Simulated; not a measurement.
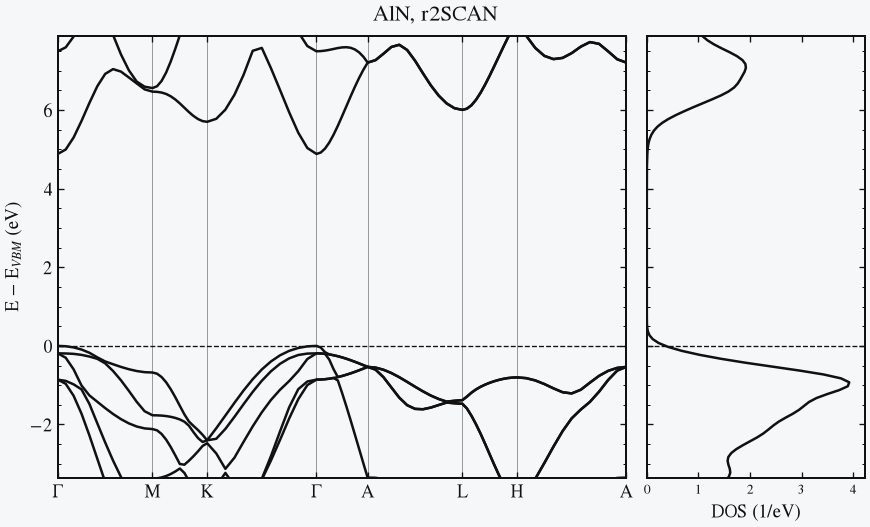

Band structure and density of states. Energies are counted from the top of the valence band. The path runs straight from each named point to the next. The DOS curve is built from the levels of the k mesh with Gaussians 0.55 eV wide, which also blur the band edges; ripples of that width can come from the mesh.

**What lattice type does the k path imply?**

A hexagonal (primitive) lattice: the path Γ–M–K–Γ–A–L–H–A runs through the special points of its Brillouin zone.

The input:

```yaml
crystal:
  lattice:
    - [3.113, 0.0, 0.0]
    - [-1.5565, 2.695937082, 0.0]
    - [0.0, 0.0, 4.981]
  atoms:
    - { symbol: Al, position: [0.6666666667, 0.3333333333, 0.5] }
    - { symbol: Al, position: [0.3333333333, 0.6666666667, 0.0] }
    - { symbol: "N", position: [0.6666666667, 0.3333333333, 0.88] }
    - { symbol: "N", position: [0.3333333333, 0.6666666667, 0.38] }
kpoints:
  mp_grid: { grid: [10, 10, 6] }
  band_path:
    path:
      - [0.0, 0.0, 0.0]
      - [0.5, 0.0, 0.0]
      - [0.3333333333, 0.3333333333, 0.0]
      - [0.0, 0.0, 0.0]
      - [0.0, 0.0, 0.5]
      - [0.5, 0.0, 0.5]
      - [0.3333333333, 0.3333333333, 0.5]
      - [0.0, 0.0, 0.5]
    npoints: 12
scf:
  occupations: { method: fermi_dirac, width: 0.05 }
hamiltonian:
  xc: r2scan
  pseudopotentials: { kind: all_electron, lapw: { basis_error: 0.002 } }
output:
  forces: true
  stress: true
  eigenvalues: true
```

System: wurtzite AlN, space group P6_3mc, 4 atoms in the cell.

Computed with an electronic-structure code: r2SCAN, all-electron LAPW, no spin polarisation, no spin-orbit coupling, 10×10×6 k mesh, Fermi-Dirac smearing of 0.05 eV.

**Is there a gap? Give its size, its kind and where the band edges lie.**

An insulator. The gap along this path is 4.88 eV and direct: both edges lie at Γ.

**Where is the tallest peak of the filled states in the window?**

Within the window shown, the tallest peak of the filled states lies 0.9 eV under the valence-band top, at about 3.9 states per eV and cell.

LDA, GGA and most meta-GGA functionals understate gaps.

The r2SCAN band structure behind this (4 atoms in its input) took 16 s on 2 threads of AMD EPYC 7B13 (Zen 3). The command was `dft run input.yaml --threads 2 --pin off --max-ram 6144MiB --backend cpu --events-out ev --progress --plain --runs-dir out`. The host was shared with other jobs. The program was a development build.
